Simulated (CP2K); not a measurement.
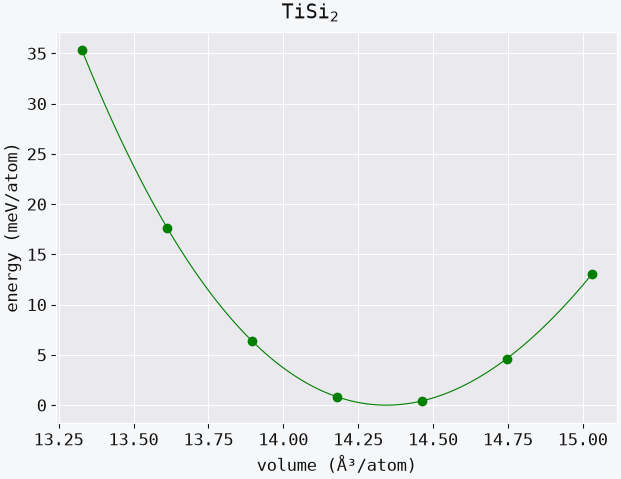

Figure. Energy against volume for TiSi₂, space group Cmcm (No. 63).

A third-order Birch–Murnaghan fit gives V0 = 14.34 Å³/atom, B0 = 138 GPa and B′ = 4.3. The energy is 35.31 meV/atom at volume 13.33 Å³/atom and 13.02 meV/atom at 15.03 Å³/atom; the lowest computed point is at volume 14.46 Å³/atom (0.45 meV/atom).

Method: DFT in Gaussian orbitals with a plane-wave density, no spin polarisation; energies at scaled volumes of the given cell, shape and fractions fixed, counted from the fit's minimum, third-order Birch-Murnaghan fit (CP2K 2026.2). Level: PBE.

- k mesh: 8×8×8
- occupations: Fermi–Dirac
- smearing width: 0.05 eV
- potentials: GTH PBE with UZH TZVP basis
- density cutoff: 6123 eV
- program settings: ngrids 4, basis sets Ti TZVP-MOLOPT-PBE-GTH-q12, basis sets Si TZVP-MOLOPT-PBE-GTH-q4, cutoff ry 450 Ry, rel cutoff ry 60 Ry

Cell as given: a = 6.986 Å, b = 6.986 Å, c = 3.565 Å, α = 90.00°, β = 90.00°, γ = 150.73°; 6 atoms.

Limits of the calculation: the atomic fractions, and in a volume scan the shape, are frozen while scaling, which makes layered, chain and framework solids too stiff.

Cost: the PBE equation of state behind this (6 atoms in its input) took 9.5 min of wall time on 3 threads of Arm Neoverse V1. The host was shared, so the time is rough.
